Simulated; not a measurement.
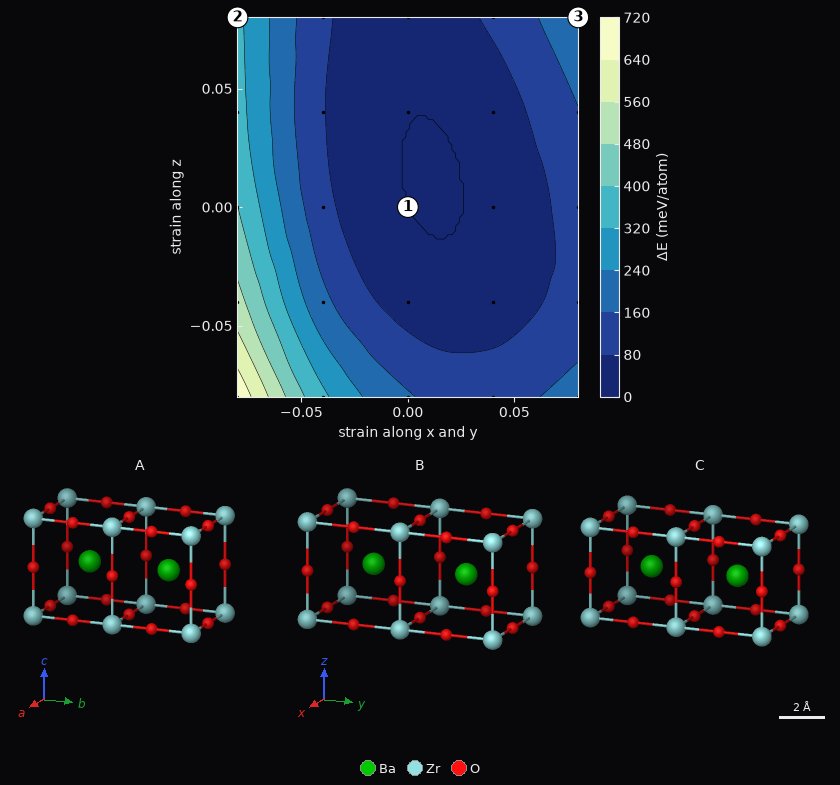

Solid BaZrO$_{3}$ (Pm-3m): the cell is strained equally along x and y and separately along z, with the atoms kept at their fractional coordinates. x, y and z are the Cartesian axes of the input. The map is interpolated between the computed points (dots). The frames are shuffled; each belongs to one numbered point. A ball-and-stick model of the cell of the calculation, repeated 1 × 2 × 1 with one cell outlined, seen slightly off an axis.

Theory: DFT PBE, scalar-relativistic, plane waves, PAW. Settings: plane-wave cutoff 420 eV; k-point mesh 6 × 6 × 6; occupations gaussian; smearing width 0.05 eV; no spin polarisation. Energies (free energies at the smearing named) are counted from the cell as listed in its source, which wasn't relaxed.

Q: Which frame belongs to which numbered point?

A: Point 1 is frame C, at (0.000, 0.000) and 0 meV/atom; 2 is frame A, at (−0.080, 0.080) and 337 meV/atom; 3 is frame B, at (0.080, 0.080) and 229 meV/atom. In pairs of (strain along x and y; strain along z): the lowest computed point lies at (0.000, 0.000) (0 meV/atom), the highest at (−0.080, −0.080) (701 meV/atom). The valley is tilted: raising the in-plane strain is made harder by raising the strain along z (cross term 0.31 of the geometric mean of the two curvatures). Over the ranges scanned the energy rises more along the first axis, the in-plane strain. The pressure runs from −19.1 GPa at (0.080, 0.080) to 78.6 GPa at (−0.080, −0.080).

Time and hardware: 25 of the runs behind this (PBE single point; inputs of 5 atoms) took 2.3 to 8 s of wall time each (median 4.8 s), on one thread of Arm Neoverse V1. Launch command: `dft run input.yaml --threads 1 --pin off --max-ram 2560MiB --backend cpu --events-out ev --progress --plain --runs-dir out`. The hosts were shared, and the program was a development build.
